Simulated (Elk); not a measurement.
## A series of single points on SnTe

System: SnTe (Fm-3m, 2 atoms in the cell).
Method: Kohn-Sham DFT of a periodic cell, PBEsol, APW+lo converged, no spin polarisation (Elk 11.2.3 (patched build)).

The 7 runs differ only in the geometry, by an even scaling of the cell at fixed fractional positions. The structure derives from an entry of the Crystallography Open Database.

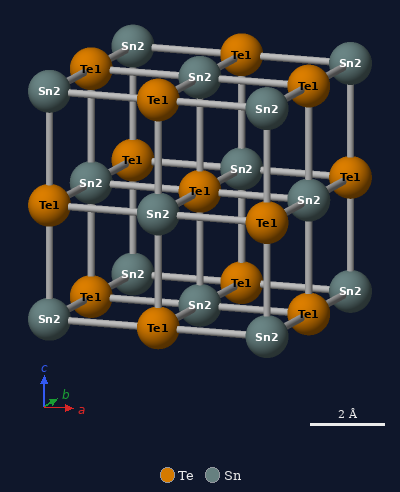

Figure 1. The structure of run 4 (ball-and-stick view of the cell 4 times as large as that of the calculation, set on its symmetry axes, seen slightly off an axis; atoms are numbered from 1 in the order of the input). An atom can appear more than once, as a periodic image.

**Input of run 4**
```
tasks
  0

xctype
  22

rgkmax
  10.0

gmaxvr
  20.0

lmaxapw
  10

lmaxo
  8

nrmtscf
  1.5

nxlo
  2

lorbcnd
  .true.

nempty
  8

epspot
  1e-06

epsengy
  1e-05

maxscl
  120

stype
  3

swidth
  0.001837466

tforce
  .true.

sppath
  './'

avec
  0.00000000000 5.95424355978 5.95424355978
  5.95424355978 0.00000000000 5.95424355978
  5.95424355978 5.95424355978 0.00000000000

atoms
  2
  'Te.in'
  1
  0.5000000000 0.5000000000 0.5000000000   0.000 0.000 0.000
  'Sn.in'
  1
  0.0000000000 0.0000000000 0.0000000000   0.000 0.000 0.000

ngridk
  7 7 7
```

Command:
```bash
OMP_NUM_THREADS=2 elk
```

Run 5 has the same physical settings and fractional positions; its lattice vectors (Å) are:
```
   0.000000    3.171717    3.171717
   3.171717    0.000000    3.171717
   3.171717    3.171717    0.000000
```

**Results, with one run withheld**

| run | volume per atom (Å³) | free energy per atom, from the lowest run given (meV) | gap on the mesh (eV) |
| --- | --- | --- | --- |
| 1 | 29.404 | 13.59 | 0.63 |
| 2 | 30.030 | 4.76 | 0.67 |
| 3 | 30.656 | 0.46 | 0.67 |
| 4 | 31.281 | 0.00 | 0.66 |
| 5 | 31.907 | ? | ? |
| 6 | 32.532 | 9.48 | 0.65 |
| 7 | 33.158 | 18.63 | 0.66 |

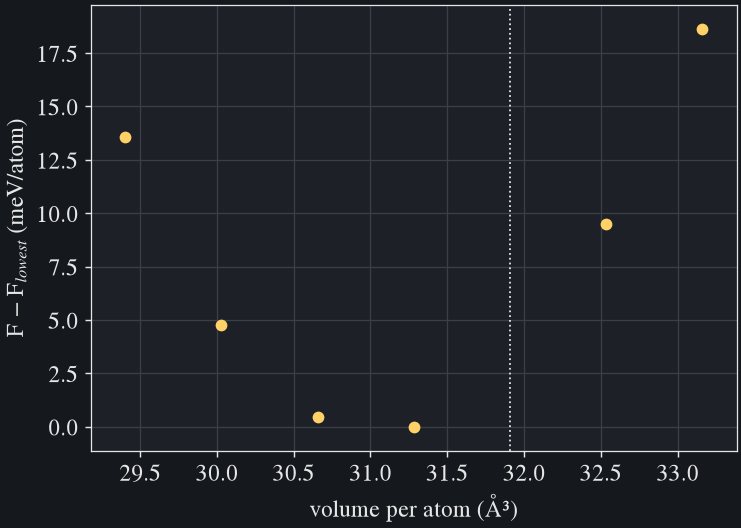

Figure 2. Free energy per atom of the runs given; the dotted line marks run 5.

What should run 5 give?

A cubic polynomial in V^(−2/3) (the Birch–Murnaghan form), fitted to the 6 runs given, misses them by at most 0.04 meV per atom. With x = V^(−2/3) − 0.10105 Å⁻², it reads F = −0.21881 − 426.14 x + 9.9711e+05 x² + 2.597e+06 x³ (meV per atom). At run 5 it gives 3.17 meV per atom, and the run itself gives 3.20. The fit has its minimum at 31.033 Å³ per atom, where V d²F/dV² gives 47 GPa: the bulk modulus at this level, since symmetry fixes the shape and the positions. The gap on the mesh lies between 0.63 eV (run 1) and 0.67 eV (run 3); run 5 has 0.66 eV. These are gaps of this functional on this mesh, which can miss the band edges; they aren't the measured gap.

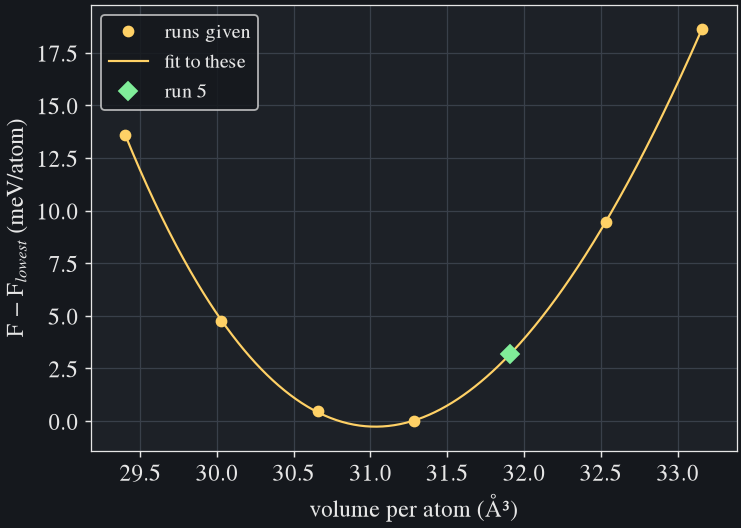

Figure 3. The fit and the withheld run.

**End of the output (run 5)**
```
[...]
 core                        :    66.00000000
 valence                     :    36.00000000
 interstitial                :    4.082787407
 muffin-tins (core leakage)
  species : 1 (Te)
   atom 1                    :    49.94165136     (  0.4018815350E-03)
  species : 2 (Sn)
   atom 1                    :    47.97556124     (  0.6515663677E-04)
 total in muffin-tins        :    97.91721259
 total calculated charge     :    101.9994998
 total charge                :    102.0000000
 error                       :   0.5002249028E-03

┌──────────────────────────────┐
│ Self-consistent loop stopped │
└──────────────────────────────┘

Warning : core states of species 1 leak from the muffin-tin :   0.4018815350E-03

Wrote STATE.OUT

Warning : forces can be off the total's slope at a low rgkmax or by a GGA

Forces :
 species :    1 (Te)
  atom :    1
   Hellmann-Feynman          :    -0.00000000    0.00000000   -0.00000000
   IBS                       :     0.00000000   -0.00000000    0.00000000
   total force               :    -0.00000000    0.00000000    0.00000000
   total magnitude           :     0.00000000
 species :    2 (Sn)
  atom :    1
   Hellmann-Feynman          :     0.00000000   -0.00000000    0.00000000
   IBS                       :    -0.00000000    0.00000000   -0.00000000
   total force               :     0.00000000   -0.00000000   -0.00000000
   total magnitude           :     0.00000000
```

Warnings of the run: core states of species 1 leak from the muffin-tin; forces can be off the total's slope: 2 to 8 per cent in diamond at rgkmax 7 and under, 4e-4 Ha/bohr in iron by PBE: check them with a larger rgkmax.

Time and hardware: 7 timed runs behind this (PBEsol equation of state; inputs of 2 atoms) took 36 to 42 s of wall time each (median 38 s), on 2 threads of Arm Neoverse V1. The hosts were shared with other jobs, which can slow a run.
